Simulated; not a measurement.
**Single-point calculation of Mg23O24 (charge −2) (part 3 of 3)**

The same run, continued: Mg23O24 (defect cell, 47 atoms in the cell, total charge −2); DFT PBE, scalar-relativistic, plane waves, PAW, spin-polarised; cutoff 420 eV, 2×2×2 k-mesh, Gaussian smearing of 0.05 eV, collinear spins. The structure derives from a Materials Project entry.

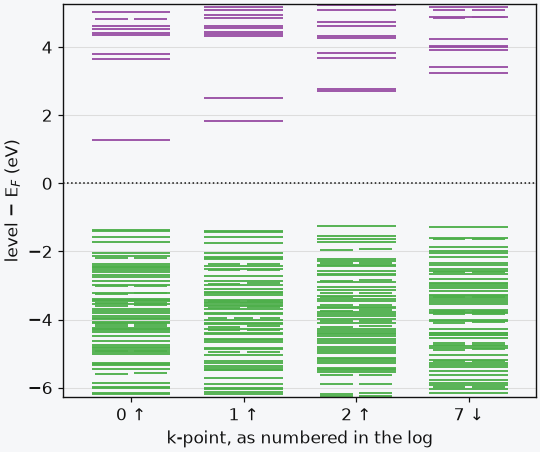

*Kohn–Sham levels near the Fermi level (dotted) at the few k-points that the log prints; levels within 0.02 eV of each other stand side by side.*

Among these points the highest filled and lowest empty levels are 2.54 eV apart, which is the gap on the mesh.

### Results in brief

| quantity | value |
| --- | --- |
| outcome | converged |
| electrons treated | 376 |
| free energy | −57913.1326 eV |
| Fermi energy | 7.965 eV |
| gap on the k-point mesh | 2.54 eV |
| net moment of the cell | 0.00 μB |
| integrated absolute moment | 0.00 μB |
| largest force (length of the vector) | 0.937 eV/Å |
| wall time | 2.6 min (CPU time 10 min) |
| peak memory | 3.1 GiB |

The program warns: starting moments were lost or changed. The cell is charged and computed with a neutralising background, so its energy and pressure depend on the cell and aren't those of a real crystal.

Hardware used: 4 threads of Arm Neoverse V1. The host was shared, and the program was a development build.
